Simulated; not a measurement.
**Mending a single-point calculation on BN**

System: BN (2 atoms in the cell).
Method of run 1: DFT, LDA, dispersion d3bj, plane waves, PAW, PAW set soft_1.

The structure derives from a Materials Project entry. Text and figures count atoms from 1; the logs count them from 0 in places.

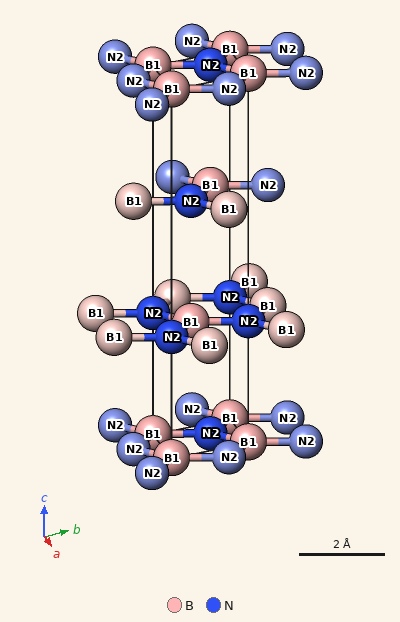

Fig. 1: The input geometry (ball-and-stick view of the cell 3 times as large as that of the calculation, set on its symmetry axes, seen slightly off an axis; neighbours outside the cell are drawn fainter; atoms are numbered from 1 in the order of the input).

**Input, run 1**
```yaml
crystal:
  lattice:
    - [1.1912758815, 0.6877834508, 2.9814331897]
    - [-1.1912758815, 0.6877834508, 2.9814331897]
    - [0.0, -1.3755669017, 2.9814331897]
  atoms:
    - { symbol: B, position: [0.0028543481, 0.0028543481, 0.0028543481] }
    - { symbol: "N", position: [0.3302217122, 0.3302217122, 0.3302217122] }
basis:
  ecutwfc: 520.0
kpoints:
  mp_grid: { grid: [12, 12, 12] }
hamiltonian:
  xc: lda
  pseudopotentials: { kind: paw, paw: { folder: soft_1 } }
  dispersion: d3bj
scf:
  occupations: { method: gaussian, width: 0.05 }
  convergence: { dr2_threshold: 0.0 }
  max_iter: 50
output:
  forces: true
  eigenvalues: true
  stress: true
```

Launched with:
```bash
dft run input.yaml --threads 1 --pin off --max-ram 2048MiB --backend cpu --events-out ev --progress --plain --runs-dir out
```

Hardware: 1 thread of Intel Xeon (Granite Rapids), 96 GiB of memory available, shared host.

**Output (run 1)**
```
Error: invalid value for `scf.convergence.dr2_threshold`: must be finite and > 0; got 0 eV
```

Question: What went wrong, and how is the input to be mended?

Answer: This input holds a deliberate fault: a threshold that can't be met (`scf.convergence.dr2_threshold`). The program refused the input: “invalid value for `scf.convergence.dr2_threshold`: must be finite and > 0; got 0 eV”

A run of the same system that converges differs from this input as follows (lines with − go, lines with + come):
```diff
-  convergence: { dr2_threshold: 0.0 }
-  max_iter: 50
```

**Output, shortened to warnings, some set-up lines, iterations and results (run 2)**
```
Warning: [file] the record states the generating functional pbe (its physics header spells it `PBE`), which answers neither for hamiltonian.xc's functional nor for the lda family's — results may be inconsistent (PPs are generated against a specific XC)
Warning: [file] the record states the generating functional pbe (its physics header spells it `PBE`), which answers neither for hamiltonian.xc's functional nor for the lda family's — results may be inconsistent (PPs are generated against a specific XC)
Warning: the engine holds no damping parameters fitted to this dispersion correction and functional, so the run takes those fitted to pbe (hamiltonian.dispersion, under Limitations)
Basis set: ecut = 520 eV, 407 PW (Γ)
Symmetry: 6 space group operations
k-points: 189 of 1728 (time reversal used)
Initial density: superposition of atomic densities (chi_scale 0.1, normalization cell, long waves kept (reshape's long-wave potential 0.00 eV rms))
[...]
SCF iter   1: F=—  HF=-528.317149 eV  |F-HF|=—  |Δ(HF+E_count)|=         —  Δρ=1.85e-1  dr2=4.62e0  ethr=3.10e-3  ⟨swp⟩=4.3  Hψ=10239  notcnv=0
SCF iter   2: F=—  HF=-526.594152 eV  |F-HF|=—  |Δ(HF+E_count)|=    1.72e0  Δρ=7.73e-2  dr2=4.52e-1  ethr=3.10e-3  ⟨swp⟩=3.0  Hψ=5142  notcnv=0
SCF iter   3: F=—  HF=-526.447573 eV  |F-HF|=—  |Δ(HF+E_count)|=   1.47e-1  Δρ=2.44e-2  dr2=4.69e-2  ethr=3.10e-3  ⟨swp⟩=2.3  Hψ=3614  notcnv=0
SCF iter   4: F=—  HF=-526.434521 eV  |F-HF|=—  |Δ(HF+E_count)|=   1.31e-2  Δρ=8.50e-3  dr2=5.20e-3  ethr=5.86e-4  ⟨swp⟩=2.1  Hψ=2686  notcnv=0
SCF iter   5: F=—  HF=-526.433305 eV  |F-HF|=—  |Δ(HF+E_count)|=   1.22e-3  Δρ=1.21e-3  dr2=1.02e-4  ethr=6.50e-5  ⟨swp⟩=2.2  Hψ=2396  notcnv=0
SCF iter   6: F=—  HF=-526.433289 eV  |F-HF|=—  |Δ(HF+E_count)|=   1.55e-5  Δρ=1.03e-4  dr2=7.23e-7  ethr=1.27e-6  ⟨swp⟩=1.9  Hψ=2182  notcnv=0
SCF iter   7: F=—  HF=-526.433289 eV  |F-HF|=—  |Δ(HF+E_count)|=   1.44e-7  Δρ=9.52e-6  dr2=9.39e-9  ethr=1.25e-9  ⟨swp⟩=5.7  Hψ=8170  notcnv=0
SCF iter   8: F=-526.433289 eV  HF=-526.433289 eV  |F-HF|=5.54e-11  |Δ(HF+E_count)|=   1.83e-9  Δρ=1.20e-6  dr2=1.01e-10  ethr=1.17e-10  ⟨swp⟩=1.6  Hψ=4821  notcnv=0
SCF 1 converged in 8 iterations: F = -526.433289 eV  dr2 = 1.01e-10
SCF converged after 8 iterations
Free energy (F): -526.433289 eV
Harris-Foulkes:  -526.433289 eV  (|F-HF|=5.54e-11)
Internal energy: -526.433289 eV  (E = F + TS)
E sigma→0 (E₀):  -526.433289 eV
Fermi energy:    8.738774 eV
--- Per-component energies (eV) ---
  E_band       = -6.215055
  E_kinetic    = 188.944725
  E_local      = -290.676294  (includes V_loc(G=0)·N_el)
  E_nonlocal   = 46.380356
  E_hartree    = 95.412743
  E_xc         = -92.869834
  E_vxc        = -115.222502  (∫ρ·V_xc dr)
  E_paw        = -193.041163  (= ΣΔE_a)
  E_vpaw       = -26.466890  (= ΣTr[D̂ρ^β])
  E_aug_tail   = -0.000053  (compensation charges beyond the density's cutoff)
  E_ewald      = -280.360050
  E_disp       = -0.349597  (pairwise vdW)
  E_core_change = 0.125878  (= ΣΔE_core)
  E_smearing   = -0.000000  (= −TS)
  E_closure    = -0.000000  (closes the sum)
  Σ components = -526.433289   (vs F -526.433289, Δ=0.00e0)
--- Forces (eV/Å), atoms counted from 1 ---
  atom   1  B      0.00000000     0.00000000    -0.48861715
  atom   2  N     -0.00000000    -0.00000000     0.48862016
  max |Σ_I F_I| component: 3.01e-6 eV/Å
--- Stress (GPa, compression-positive) ---
       63.124550       0.000000       0.000000
        0.000000      63.124550       0.000000
        0.000000       0.000000      -0.935211
  P = ⅓ Tr σ = 41.7713 GPa (417.713 kbar)
```

**The two runs side by side**

| quantity | run 1 | run 2 |
| --- | --- | --- |
| outcome | refused | converged |
| free energy per atom (eV) | – | −263.2166 |
| gap on the mesh (eV) | – | 4.08 |
| pressure (GPa) | – | 41.77 |
| volume per atom (Å³) | – | 7.33 |
| largest force (eV/Å) | – | 0.489 |
| SCF iterations | – | 8 |
| irreducible k-points | – | 189 |
| plane waves at Γ | – | 407 |

Notes on run 2: Notes on the run: the PAW datasets were made with another functional; the dispersion correction has no parameters fitted for this combination and takes those fitted for PBE.
